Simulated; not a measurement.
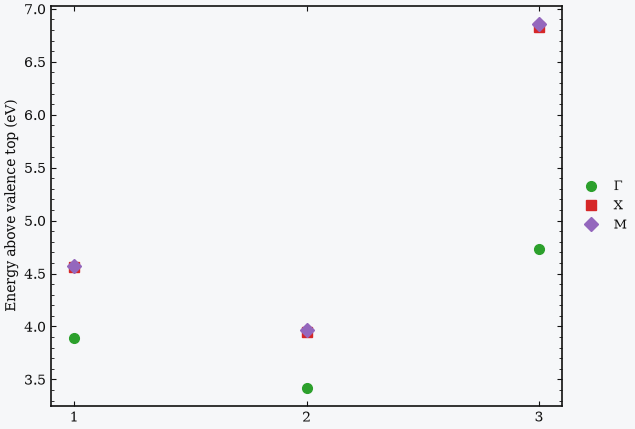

Lowest conduction level at each named k point, counted from the valence-band top at R, by several methods on one cell of cubic perovskite-type LaGaO3, space group Pm-3m, 5 atoms in the cell, relaxed with r2SCAN; cubic a = 3.878 Å. All runs are without spin-orbit coupling and carry no moments. The cell is at 5 GPa in PBE.

Q: Which column is which method? They are HSE06, PBE and r2SCAN.

A: 1 is r2SCAN; 2 is PBE; 3 is HSE06.

```
method  program  Γ (eV)  X (eV)  M (eV)
   PBE  unnamed    3.42    3.95    3.97
r2SCAN  unnamed    3.89    4.56    4.57
 HSE06  unnamed    4.73    6.83    6.86
```

Q: Does HSE06 shift these levels rigidly from PBE?

A: The shifts are +1.31 eV at Γ, +2.88 eV at X and +2.89 eV at M, and at points that aren't plotted +2.52 eV (R): over the named points that both runs hold, a spread of 1.58 eV on a mean of 2.40 eV, so one shift doesn't describe them.

Settings. PBE: built-in PAW set, 6×6×6 k mesh, 420 eV cutoff, Fermi-Dirac smearing of 0.02 eV. r2SCAN: built-in PAW set, 6×6×6 k mesh, 500 eV cutoff, fixed occupations. HSE06: built-in PAW set, 4×4×4 k mesh, 420 eV cutoff, fixed occupations.

LaGaO3 is cubic only at high temperature; at room temperature it is distorted. PBE and r2SCAN: semilocal functionals put the empty 4f levels of La too low. LDA, GGA and most meta-GGA functionals understate gaps. r2SCAN and HSE06: the PAW data sets were made with another functional. HSE06: the k mesh is thin for exact exchange.

Wall time of the runs with 5 atoms in the input: PBE single point, 1.3 s; r2SCAN single point, 3 s; HSE06 single point, 31 s. They ran on 4 threads of Arm Neoverse V1. Launch command: `dft run input.yaml --threads 4 --pin off --max-ram 4608MiB --backend cpu --events-out ev --progress --plain --runs-dir out`. Each time covers all that its run computed. The hosts were shared, and the program was a development build.
